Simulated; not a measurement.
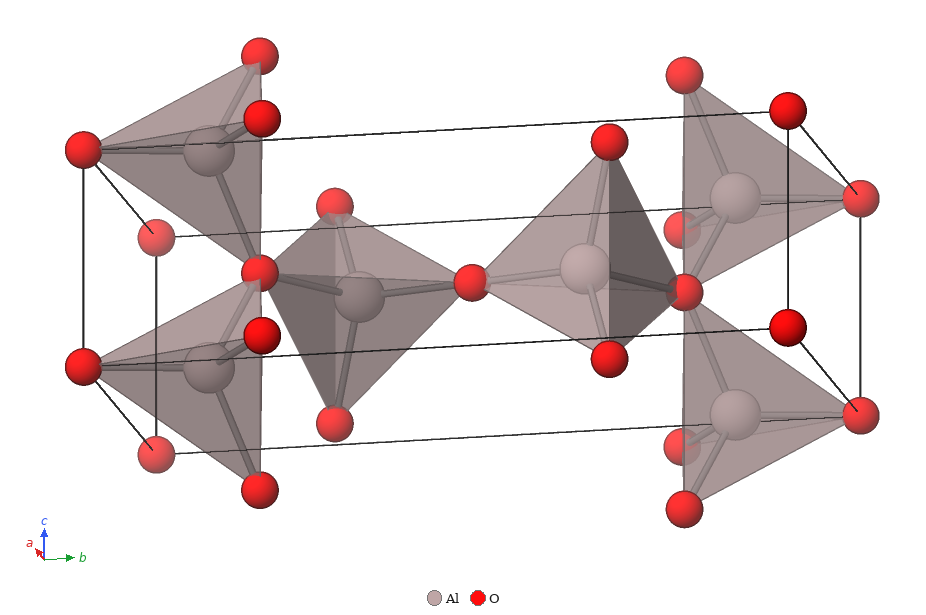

A polyhedral rendering, viewed from a general direction. One conventional unit cell is outlined, and atoms on its boundary appear in each equivalent place. A few atoms beyond the faces are included.

Al₂O₃, space group Pnnm (No. 58), a = 4.63 Å, b = 9.61 Å, c = 3.00 Å, α = 90.00°, β = 90.00°, γ = 90.00°.

Computed with DFT r2SCAN, scalar-relativistic, plane waves, PAW. Settings: plane-wave cutoff 500 eV, 6×4×8 k-mesh, Gaussian smearing of 0.05 eV, no spin polarisation.

**What is the band gap, if any?**

An insulator at this level, with a gap of 4.12 eV on the k-mesh (the true edges may lie between mesh points, so the gap can be somewhat smaller).

**What pressure does the calculation give for this cell?**

The computed pressure is 0.0 GPa, close to zero.

The cell started as a structure listed in the Materials Project. Earlier steps of the study, as a rule a relaxation of our own, may have changed the cell and positions, so they can lie some per cent off the listed ones. It went into a calculation with the program.

Timing: a run of the r2SCAN single point behind this (10 atoms in its input) took 21 s of wall time on 2 threads of Intel Xeon Platinum 8259CL (Skylake/Cascade Lake), with a peak memory of 0.83 GiB. The host was shared, and the program was a development build.
